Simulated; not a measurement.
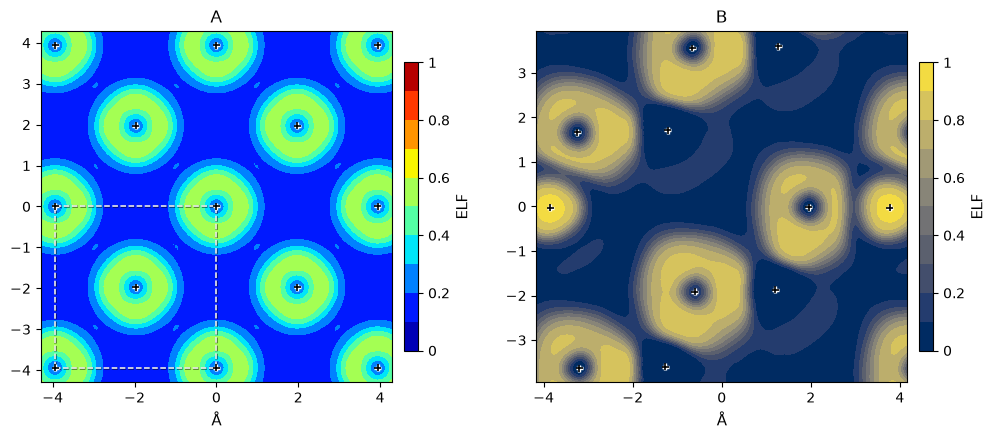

The electron localisation function of 2 systems, each on a plane through atoms (crosses mark nuclei in the plane).

The calculation used DFT PBE, scalar-relativistic, plane waves, PAW.

System 1: Al₁₄CrN₁₆ (cell with a defect), the (11̄0) plane of the calculation cell. Computed without spin polarisation.

```
CELL_PARAMETERS angstrom
4.40317 -4.40317 -4.40317
-4.40317 -4.40317 4.40317
-4.40317 4.40317 -4.40317
ATOMIC_POSITIONS crystal
Cr 0.25000 0.49950 0.24704
Al 0.25000 0.75772 0.00429
Al 0.99407 0.24190 0.73839
Al 0.25000 0.99913 0.74777
Al 0.00566 0.49510 0.50964
Al 0.00619 0.76595 0.25657
Al 0.74367 0.24203 0.99269
Al 0.98925 0.99456 0.99384
Al 0.74642 0.50013 0.75127
Al 0.75633 0.74835 0.49902
Al 0.51075 0.25531 0.25459
Al 0.75358 0.00371 0.25485
Al 0.50593 0.49783 0.99432
Al 0.49434 0.73944 0.75398
Al 0.49381 0.00977 0.50039
N 0.97846 0.24745 0.49858
N 0.01238 0.49480 0.24603
N 0.00399 0.75565 0.00428
N 0.75045 0.24917 0.75241
N 0.99787 0.99844 0.75103
N 0.75306 0.50332 0.50173
N 0.74955 0.74872 0.25196
N 0.50213 0.25057 0.00316
N 0.74694 0.00026 0.99867
N 0.52154 0.51899 0.77012
N 0.48762 0.73243 0.48365
N 0.25000 0.27229 0.22116
N 0.49601 0.00166 0.25029
N 0.25000 0.50263 0.00928
N 0.25000 0.74819 0.75562
N 0.25000 0.97500 0.50339
```

System 2: Pd, the (010) plane of the conventional cell. Space group Fm-3m.

```cif
data_structure
_symmetry_space_group_name_H-M 'P 1'
_symmetry_Int_Tables_number 1
_cell_length_a 3.9423
_cell_length_b 3.9423
_cell_length_c 3.9423
_cell_angle_alpha 90.000
_cell_angle_beta 90.000
_cell_angle_gamma 90.000
_cell_volume 61.27
loop_
_atom_site_label
_atom_site_type_symbol
_atom_site_fract_x
_atom_site_fract_y
_atom_site_fract_z
_atom_site_occupancy
Pd1 Pd 0.00000 0.00000 0.00000 1
Pd2 Pd 0.50000 0.50000 0.00000 1
Pd3 Pd 0.50000 0.00000 0.50000 1
Pd4 Pd 0.00000 0.50000 0.50000 1
```

**Match each panel to its system.**

Panel A is system 2, Pd: the plane holds Pd. Pd–Pd (2.79 Å): the ELF is about 0.20 at the midpoint (no localised pair shows between them). Panel B is system 1, Al₁₄CrN₁₆: the plane holds Cr, Al and N. Al–N (1.81 Å): the ELF peaks at about 0.85 in the valence shell of N, 0.9 Å from its nucleus, and is about 0.85 at the midpoint.

Wall-clock times: PBE cell relaxation, 1.6 s on 4 threads of Intel Xeon 6975P-C (Granite Rapids); PBE relaxation (31 atoms), 10 s on 4 threads of AMD EPYC 9R45 (Zen 5). Launch command of the longer: `dft run input.yaml --threads 4 --pin off --max-ram 8192MiB --backend cpu --events-out ev --progress --plain --runs-dir out`. The times give a sense of scale, and aren't a controlled comparison. The hosts were shared with other jobs. The program was a development build.
